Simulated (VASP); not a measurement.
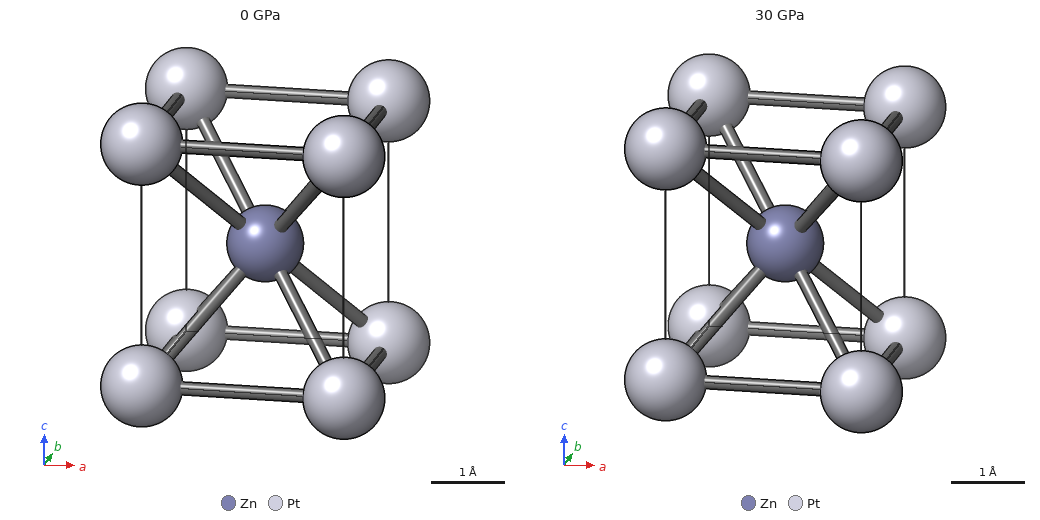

ZnPt, CuAu (L1₀) type, space group P4/mmm (No. 123), relaxed (cell and atoms) under a series of hydrostatic pressures; the conventional cell is drawn at the lowest and the highest, to one scale (sticks follow a distance rule). The start was a structure as deposited in the Crystallography Open Database.

Alike in all runs: VASP 6.6.1; functional PBEsol; VASP's PAW PBE potentials, release 64 (Pt, Zn); cutoff 600 eV; k mesh 9 × 9 × 8 on the run's cell of 2 atoms; occupations fermi-dirac, width 0.05 eV; no spin polarisation; no spin-orbit coupling.

```tsv
pressure (GPa)	volume (Å³/atom)	a (Å)	c (Å)
0.0	13.990	2.845	3.456
2.0	13.858	2.837	3.443
4.9	13.668	2.826	3.423
10.0	13.390	2.808	3.395
19.9	?	?	?
30.1	12.521	2.754	3.301
```

What equation of state do the given rows imply, and what volume does it predict for the missing row?

Answer. The fit gives V0 = 13.99 Å³/atom, B0 = 202 GPa and B0′ = 5.3, which puts the volume at 19.9 GPa at 12.92 Å³/atom. The run gave volume 12.916 Å³/atom; a 2.779 Å; c 3.344 Å.

Which axis yields most up to 30 GPa?

Answer. The c axis: a −3.2 %, c −4.5 %, against −10.5 % in volume.

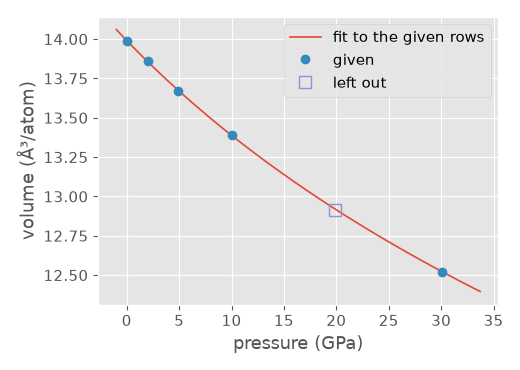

Volume against pressure, with the fit. The structure was kept in its own symmetry, so a change to another phase within this range wouldn't be seen.

Caveat: the PAW data sets were made with another functional, which shifts forces and pressure a little.

Timing: 6 timed runs behind this (PBEsol cell relaxation; inputs of 2 atoms) took 44 s to 4.1 min of wall time each (median 69 s), on one MPI rank of Intel Xeon 6975P-C (Granite Rapids). Launch command: `mpirun -np 1 vasp_std > vasp.out`. The hosts were shared, so the times are rough.
